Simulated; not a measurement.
Al4In3Sb9 (cell with a defect)

Input file:

```
crystal:
  lattice:
    - [0.0, -9.076637343, 0.0]
    - [9.076637343, 0.0, 0.0]
    - [-4.5383186715, 4.5383186715, 6.4307108725]
  atoms:
    - { symbol: Al, position: [0.0, 0.0, 0.0] }
    - { symbol: Al, position: [0.5, 0.0, 0.0] }
    - { symbol: Al, position: [0.0, 0.5, 0.0] }
    - { symbol: Al, position: [0.5, 0.5, 0.0] }
    - { symbol: Sb, position: [0.5, 0.5, 0.5] }
    - { symbol: In, position: [0.0, 0.5, 0.5] }
    - { symbol: In, position: [0.5, 0.0, 0.5] }
    - { symbol: In, position: [0.0, 0.0, 0.5] }
    - { symbol: Sb, position: [0.3661932669, 0.6161932669, 0.2323865338] }
    - { symbol: Sb, position: [0.8661932669, 0.6161932669, 0.2323865338] }
    - { symbol: Sb, position: [0.3661932669, 0.1161932669, 0.2323865338] }
    - { symbol: Sb, position: [0.8661932669, 0.1161932669, 0.2323865338] }
    - { symbol: Sb, position: [0.3838067331, 0.6338067331, 0.7676134662] }
    - { symbol: Sb, position: [0.8838067331, 0.6338067331, 0.7676134662] }
    - { symbol: Sb, position: [0.3838067331, 0.1338067331, 0.7676134662] }
    - { symbol: Sb, position: [0.8838067331, 0.1338067331, 0.7676134662] }
  host:
    lattice:
      - [4.5383186715, 0.0, 0.0]
      - [0.0, 4.5383186715, 0.0]
      - [0.0, 0.0, 6.4307108725]
    atoms:
      - { symbol: Al, position: [0.0, 0.0, 0.0] }
      - { symbol: In, position: [0.5, 0.5, 0.5] }
      - { symbol: Sb, position: [0.0, 0.5, 0.2323865338] }
      - { symbol: Sb, position: [0.5, 0.0, 0.7676134662] }
basis:
  ecutwfc: 420
  xc_grid: 2
kpoints:
  mp_grid: { grid: [5, 5, 5], shift: [0.0, 0.0, 0.0] }
hamiltonian:
  xc: pbe
scf:
  occupations: { method: gaussian, width: 0.02 }
output:
  forces: true
  stress: false
  eigenvalues: true
  charged_corrections:
    defect_position: [0.5, 0.5, 0.5]
    epsilon: [[18.0148, 0.0, 0.0], [0.0, 18.0148, 0.0], [0.0, 0.0, 16.9512]]
  write_density: true
  write_potential: true
  elf: true
  volumetric_format: npy
relax:
  adjacent_minimum: "off"
  f_tol: 0.025
  max_steps: 45
```

Command:

```sh
dft run input.yaml --threads 4 --pin off --max-ram 10240MiB --backend cpu --events-out ev --progress --plain --runs-dir out
```

The fields are those of the run's last geometry, not of the input's.

The calculation used DFT PBE, scalar-relativistic, plane waves, PAW.

Q: What can the converged valence pseudo-density and electron localisation function tell about the bonding?

A: Al–Sb (2.69 Å): ρ at the midpoint is about 0.39 e/Å³; the ELF is about 0.85 at the midpoint.
In–Sb (2.84 Å): ρ is about 0.34 e/Å³ halfway; the ELF peaks at about 0.65 between the atoms.

Q: Does the calculation make it a metal, or give it a gap?

A: It has no gap at the Fermi level at this level of theory.

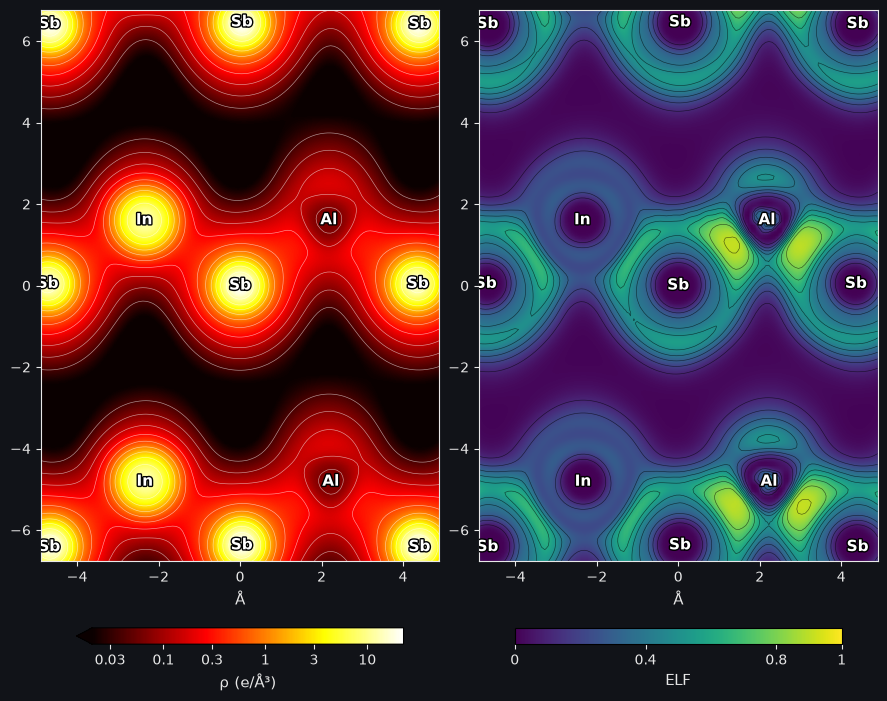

Computed valence pseudo-density and electron localisation function on the (110) plane of the calculation cell, in this order. 

In a PAW calculation such maps are meaningful between the atoms, not at the nuclei.

The PBE relaxation behind this (16 atoms in its input) needed 3.9 min of wall time on 4 threads of Intel Xeon at 2.5 GHz (Skylake/Cascade Lake), with a peak memory of 2 GiB. The machine was shared, and the program was a development build.
